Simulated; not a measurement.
```yaml
crystal:
  lattice:
    - [4.09917, 0.00000, 0.00000]
    - [-2.04959, 3.54999, 0.00000]
    - [0.00000, 0.00000, 5.46412]
  atoms:
    - { symbol: Ba, position: [0.33333, 0.66667, 0.10543] }
    - { symbol: Al, position: [0.00000, 0.00000, 0.64631] }
    - { symbol: Ge, position: [0.66667, 0.33333, 0.55237] }
    - { symbol: H, position: [0.00000, 0.00000, 0.96189] }
```

Space group P3m1; a structure from a database of computed crystals, not necessarily the ambient phase; started from the database structure prototype, which need not be the ambient phase; changed on purpose from its base cell (epitaxial xy strain -5.7%); computed pressure about 7 GPa in this cell.

Method: DFT, r2SCAN, plane waves, PAW.

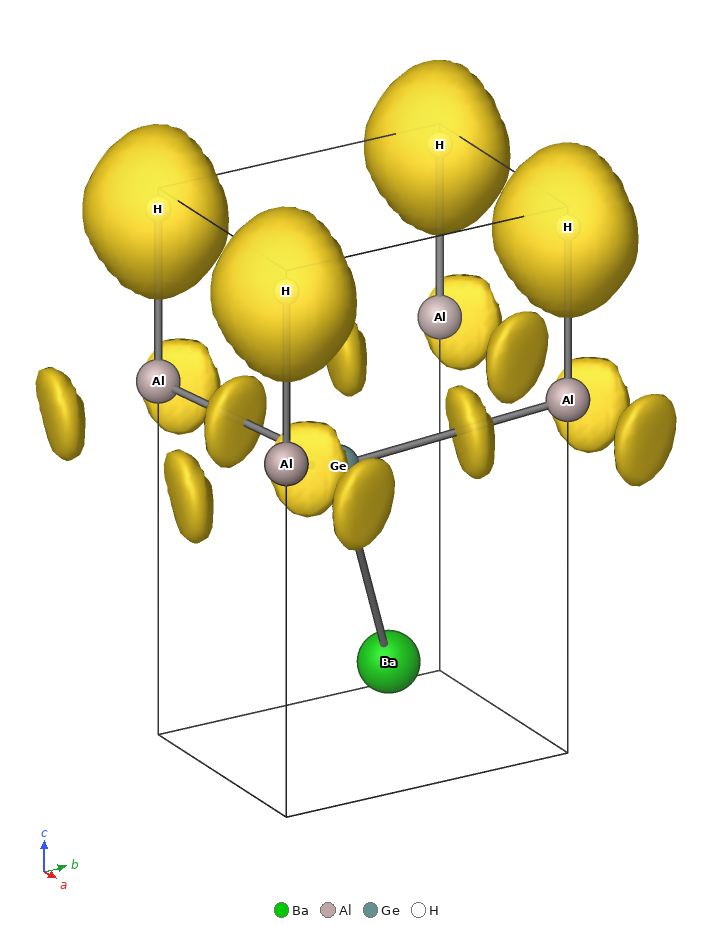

BaAlGeH. Isosurface of the electron localisation function at 0.85 (yellow), seen slightly off an axis. Core shells and regions of very low density are left out. Sticks mark near contacts.

**Where are the electrons localised?**

At this value the surface marks out three regions between bonded Al–Ge atoms (shared pairs) and one region around a hydrogen nucleus, counted in one cell of 4 atoms. Regions shared between cells count once.

Values along the shortest contacts:
Al–H (1.72 Å): the ELF climbs to about 1 towards the hydrogen. Al–Ge (2.42 Å): the ELF peaks at about 0.90 between the atoms.

**Metal or insulator at this level of theory?**

It is gapped, with a Kohn–Sham gap of 0.71 eV on the k-point mesh (the band edges may lie off the mesh, which would make the gap smaller).

The r2SCAN single point behind this (4 atoms in its input) needed 22 s of wall time on 4 threads of Arm Neoverse N1, with a peak memory of 0.6 GiB. Command: `dft run input.yaml --threads 4 --pin off --max-ram 4608MiB --backend cpu --events-out ev --progress --plain --runs-dir out`. The host was shared with other jobs. The program was a development build.
